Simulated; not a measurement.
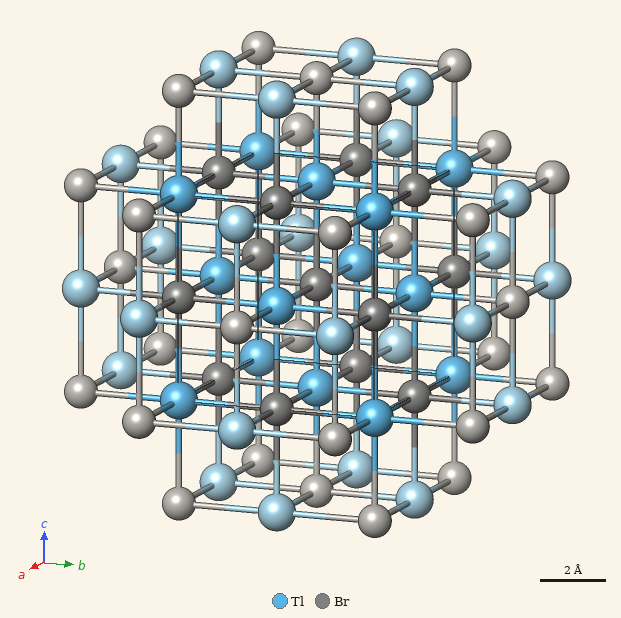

The crystal in a ball-and-stick representation, seen slightly off an axis. The edges of the conventional unit cell are marked. Bonds that leave the box are completed with the atoms at their other ends, in fainter colours.

TlBr, rock salt (NaCl type), space group Fm-3m (No. 225), a = 6.603 Å, b = 6.603 Å, c = 6.603 Å, α = 90.00°, β = 90.00°, γ = 90.00°. Its origin is a structure listed in the Materials Project. Earlier steps of the study, as a rule a relaxation of our own, may have changed the cell and positions, so they can lie some per cent off the listed ones. The program was used for an electronic-structure calculation on it.

This one geometry was computed with an electronic-structure code (DFT, plane waves, PAW) at three levels of theory: r2SCAN, PBE and HSE06.

How does the band gap change with the level of theory?

PBE: a gap of 2.04 eV, direct; r2SCAN: a gap of 2.37 eV, direct; HSE06: a gap of 2.71 eV, direct.

Collect the results in a table.

| level | cutoff (eV) | k-mesh of the run's cell | gap (eV) | pressure (GPa) |
| --- | --- | --- | --- | --- |
| r2SCAN | 500 | 6×6×6 | 2.37 | 0.8 |
| PBE | 420 | 6×6×6 | 2.04 | 1.5 |
| HSE06 | 420 | 4×4×4 | 2.71 | 1.4 |

Gaps are taken on the k-mesh, the band path or extra points of each run.

Wall time of the runs with 2 atoms in the input: PBE single point, 0.37 s; r2SCAN single point, 0.83 s; HSE06 single point, 7.7 s. They ran on 4 threads of Intel Xeon 6975P-C (Granite Rapids). This isn't a like-for-like benchmark. The hosts were shared with other jobs. The program was a development build.
